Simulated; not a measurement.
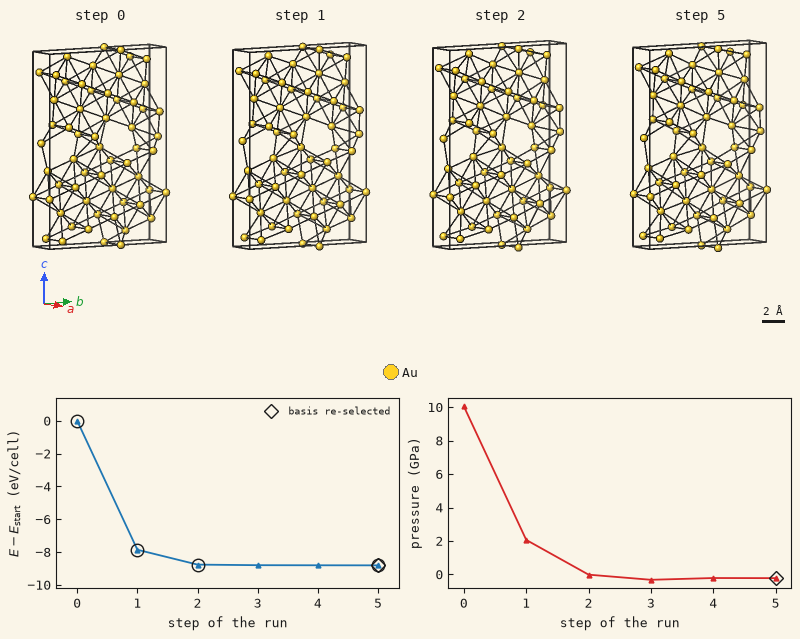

Frames of a relaxation of an interface cell of composition Au, marked on the history of the run. The picture is a ball-and-stick view of the cell of the calculation (origin shifted), seen from a free direction.

Case: symmetric tilt boundary Sigma 9 (4 1 1), mirror between planes, shift [0, 0.5].

Theory: DFT PBE, scalar-relativistic, plane waves, PAW.

The input:
```yaml
crystal:
  lattice:
    - [2.9402301135, 0.0, 0.0]
    - [0.0, 12.4743399089, 0.0]
    - [0.0, 0.0, 17.9413806808]
  atoms:
    - { symbol: Au, position: [0.0, 0.5555555556, 0.0954873045] }
    - { symbol: Au, position: [1.0, 0.1111111111, 0.2047405132] }
    - { symbol: Au, position: [1.0, 0.6666666667, 0.313993722] }
    - { symbol: Au, position: [1.0, 0.2222222222, 0.4232469307] }
    - { symbol: Au, position: [1.0, 0.7777777778, 0.0408607001] }
    - { symbol: Au, position: [0.0, 0.3333333333, 0.1501139088] }
    - { symbol: Au, position: [1.0, 0.8888888889, 0.2593671176] }
    - { symbol: Au, position: [0.0, 0.4444444444, 0.3686203264] }
    - { symbol: Au, position: [0.5, 0.3888888889, 0.0135473979] }
    - { symbol: Au, position: [0.5, 0.9444444444, 0.1228006066] }
    - { symbol: Au, position: [0.5, 0.5, 0.2320538154] }
    - { symbol: Au, position: [0.5, 0.0555555556, 0.3413070242] }
    - { symbol: Au, position: [0.5, 0.6111111111, 0.4505602329] }
    - { symbol: Au, position: [0.5, 0.1666666667, 0.0681740023] }
    - { symbol: Au, position: [0.5, 0.7222222222, 0.177427211] }
    - { symbol: Au, position: [0.5, 0.2777777778, 0.2866804198] }
    - { symbol: Au, position: [0.5, 0.8333333333, 0.3959336285] }
    - { symbol: Au, position: [1.0, 1.0, 0.4778735351] }
    - { symbol: Au, position: [1.0, 0.0555555556, 0.896152135] }
    - { symbol: Au, position: [1.0, 0.6111111111, 0.7868989262] }
    - { symbol: Au, position: [1.0, 0.1666666667, 0.6776457174] }
    - { symbol: Au, position: [1.0, 0.7222222222, 0.5683925087] }
    - { symbol: Au, position: [1.0, 0.2777777778, 0.9507787393] }
    - { symbol: Au, position: [1.0, 0.8333333333, 0.8415255306] }
    - { symbol: Au, position: [1.0, 0.3888888889, 0.7322723218] }
    - { symbol: Au, position: [1.0, 0.9444444444, 0.6230191131] }
    - { symbol: Au, position: [0.5, 0.8888888889, 0.9780920415] }
    - { symbol: Au, position: [0.5, 0.4444444444, 0.8688388328] }
    - { symbol: Au, position: [0.5, 1.0, 0.759585624] }
    - { symbol: Au, position: [0.5, 0.5555555556, 0.6503324153] }
    - { symbol: Au, position: [0.5, 0.1111111111, 0.5410792065] }
    - { symbol: Au, position: [0.5, 0.6666666667, 0.9234654372] }
    - { symbol: Au, position: [0.5, 0.2222222222, 0.8142122284] }
    - { symbol: Au, position: [0.5, 0.7777777778, 0.7049590196] }
    - { symbol: Au, position: [0.5, 0.3333333333, 0.5957058109] }
    - { symbol: Au, position: [1.0, 0.5, 0.5137659043] }
basis:
  ecutwfc: 420
kpoints:
  mp_grid: { grid: [12, 4, 2] }
hamiltonian:
  xc: pbe
scf:
  occupations: { method: gaussian, width: 0.1 }
output:
  forces: true
  stress: true
  eigenvalues: true
  populations: true
  write_density: true
  write_potential: true
  elf: true
  volumetric_format: npy
relax:
  adjacent_minimum: "off"
  f_tol: 0.02
  max_steps: 60
  cell: { fix: [a, b, alpha, beta, gamma], stress_tol: 0.1 }
```

Launched with:
```bash
dft run input.yaml --threads 4 --pin off --max-ram 11264MiB --backend cpu --events-out ev --progress --plain --runs-dir out
```

Question: What happens along the run?

Answer: The energy falls by 8.806 eV per cell of the calculation in 4 accepted moves (5 points after the start). Largest force component: 7.8 eV/Å at the start, 0.005 eV/Å at the end. The pressure goes from 10.05 to −0.22 GPa. The SCF was repeated once at an unchanged geometry on a basis and grid sized afresh for the cell, which shifted the energy by 4.3 meV per cell of the calculation at most. The largest moves relative to the cell, 0.40 Å, are those of Au9, Au18, Au27 and Au36. Au27 goes along [0 3 −2]. Cell: a unchanged at 2.940 Å, b unchanged at 12.474 Å, c 17.941 → 18.314 Å (+2.1 %). Volume +2.1 %. Near-neighbour distances that change, for instance: Au5–Au27 2.313 → 2.820 Å, Au13–Au36 2.317 → 2.820 Å, Au22–Au36 2.940 → 3.138 Å, Au11–Au15 2.940 → 3.125 Å. Energy changes below include the shifts from bases selected anew. From step 0 to 1: Au atoms move most (0.19 Å), volume +0.9 %, energy −7.855 eV per cell of the calculation. From step 1 to 2: Au atoms move most (0.20 Å), volume +1.0 %, energy −0.905 eV per cell of the calculation. From step 2 to 5: Au atoms move most (0.08 Å), volume +0.2 %, energy −45.1 meV per cell of the calculation.

| step | E − E(0), meV/atom | largest force component, eV/Å | pressure, GPa | volume, Å³/atom | note |
| --- | --- | --- | --- | --- | --- |
| 0 | 0.00 | 7.8431 | 10.05 | 18.279 |  |
| 1 | -218.21 | 1.4048 | 2.07 | 18.451 |  |
| 2 | -243.35 | 0.1694 | -0.01 | 18.627 |  |
| 3 | -244.32 | 0.0353 | -0.32 | 18.674 |  |
| 4 | -244.49 | 0.0050 | -0.21 | 18.658 |  |
| 5 | -244.61 | 0.0050 | -0.22 | 18.658 | same geometry, new basis |

The PBE cell relaxation behind this (36 atoms in its input) took 20 min of wall time on 4 threads of AMD EPYC 9R45 (Zen 5), with a peak memory of 9.4 GiB. The host was shared, and the program was a development build.
